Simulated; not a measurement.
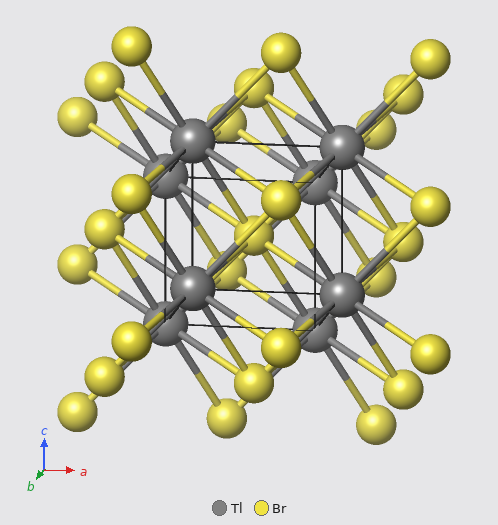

The figure gives a ball-and-stick picture of the atoms, viewed from a general direction. The parallelepiped is the conventional unit cell. Outside the box, the atoms bonded to those within are drawn.

The bonds drawn are Br–Tl up to 3.99 Å (cut-off distances).

The composition is TlBr.

> Which prototype does it follow?

Caesium chloride (CsCl, B2) type.

> Which atoms are bonded to Tl?

Each Tl has eight Br in a cubic arrangement.

> Give the coordination environment of Br.

Eight Tl in a cubic arrangement.

> In how many dimensions do the bonds extend?

The bonds build a three-dimensional framework.

The structure was taken from a structure as deposited in the Crystallography Open Database, with elements exchanged, so it need not be a known form of the compound. It is drawn as it came out of a relaxation with the program, DFT PBE+D3(BJ), scalar-relativistic, plane waves, PAW.

Run time: the PBE+D3(BJ) cell relaxation behind this (8 atoms in its input) needed 14 s of wall time on one thread of Intel Xeon 6975P-C (Granite Rapids), with a peak memory of 0.59 GiB. The host was shared with other jobs. The program was a development build.
